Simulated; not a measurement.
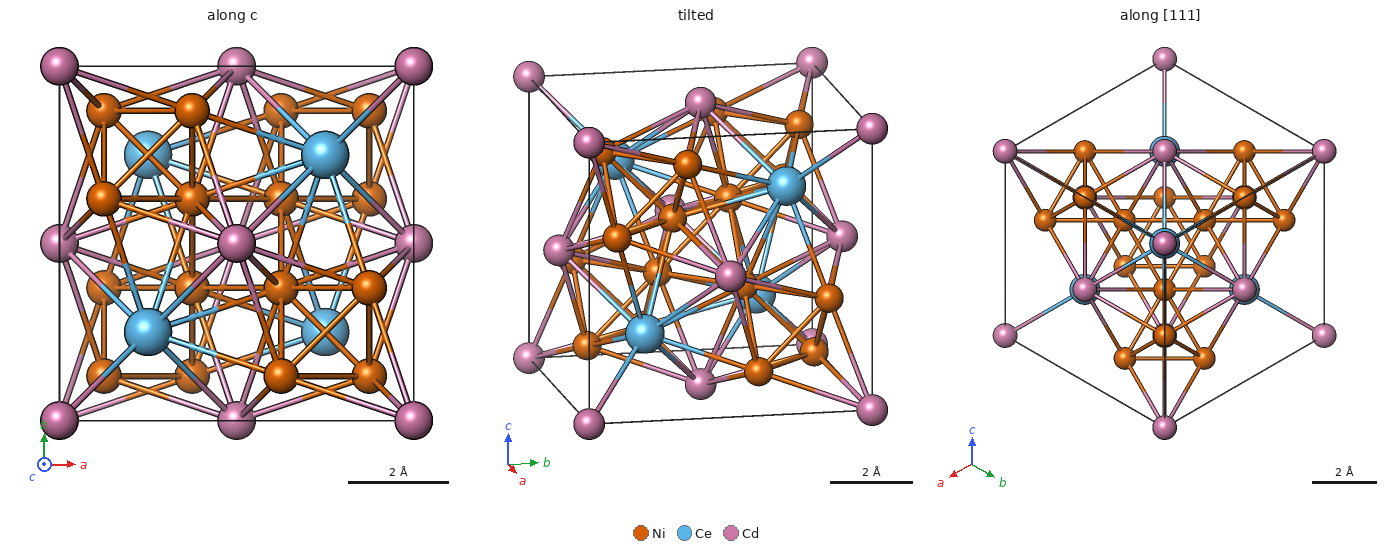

View along the c axis, slightly off an axis and along [111], drawn as a ball-and-stick model. Lines trace the edges of the conventional unit cell. Cell: a = 7.113 Å, b = 7.113 Å, c = 7.113 Å, α = 90.00°, β = 90.00°, γ = 90.00°.

Caption:

The material is CeCdNi4. Symmetry: F-43m (No. 216), face-centred cubic lattice. Atoms per cell: 24 (4 Ce, 4 Cd, 16 Ni). About every Ni there are six Ni, three Ce and three Cd (about 2.5 Å to Ni, 3.0 Å to Ce, 2.9 Å to Cd). Ce is coordinated by twelve Ni and four Cd (about 3.0 Å to Ni, 3.1 Å to Cd). Cd is coordinated by twelve Ni and four Ce (about 2.9 Å to Ni, 3.1 Å to Ce). The bonds build a three-dimensional framework.

Origin: a structure as deposited in the Crystallography Open Database, scaled to 101.9 % of the listed volume; unrelaxed. A calculation with the program used it as input.

The run behind this (6 atoms in its input) needed 2 min of wall time on one thread (processor not recorded). The program was a development build.
